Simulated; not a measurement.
Zr₃TiS₈ (cell charge +1, with a compensating background) (cell with a defect)

```
Ti Zr S
1.0
     0.00000    0.00000    6.75791
    -3.68521   -6.38297    0.00000
     7.37042    0.00000    0.00000
Ti Zr S
1 3 8
Direct
  0.00000 0.50000 0.00000
  0.00000 0.50000 0.50000
  0.00000 0.00000 0.00000
  0.00000 0.00000 0.50000
  0.79125 0.34024 0.15976
  0.79125 0.34024 0.68047
  0.79125 0.81953 0.15976
  0.78466 0.83333 0.66667
  0.20875 0.18047 0.84024
  0.21534 0.16667 0.33333
  0.20875 0.65976 0.84024
  0.20875 0.65976 0.31953
```

The program warned that a starting moment wasn't kept; spin-polarised, but the moments vanished.

The calculation used DFT PBE, scalar-relativistic, plane waves, PAW.

What will maps of the valence pseudo-density and electron localisation function show?

Answer. Ti–S (2.48 Å): ρ is about 0.43 e/Å³ halfway; the ELF peaks at about 0.85 in the valence shell of S, 0.8 Å from its nucleus, and is about 0.50 at the midpoint.
Zr–S (2.58 Å): ρ is about 0.42 e/Å³ halfway; the ELF peaks at about 0.85 in the valence shell of S, 0.8 Å from its nucleus, and is about 0.40 at the midpoint.

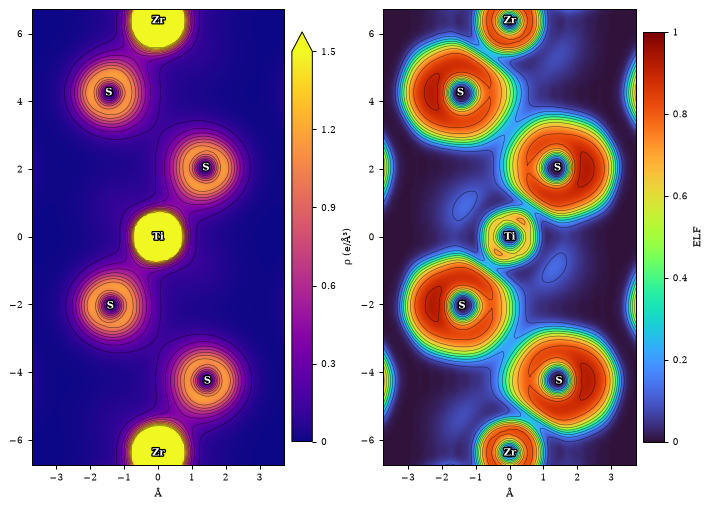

Computed valence pseudo-density and electron localisation function on the (011) plane of the calculation cell, in this order. 

Timing: a run of the PBE relaxation behind this (12 atoms in its input) took 21 s of wall time on 4 threads of Arm Neoverse N1, with a peak memory of 0.81 GiB. Launch command: `dft run input.yaml --threads 4 --pin off --max-ram 8192MiB --backend cpu --events-out ev --progress --plain --runs-dir out`. The host was shared, so the time is rough. The program was a development build.
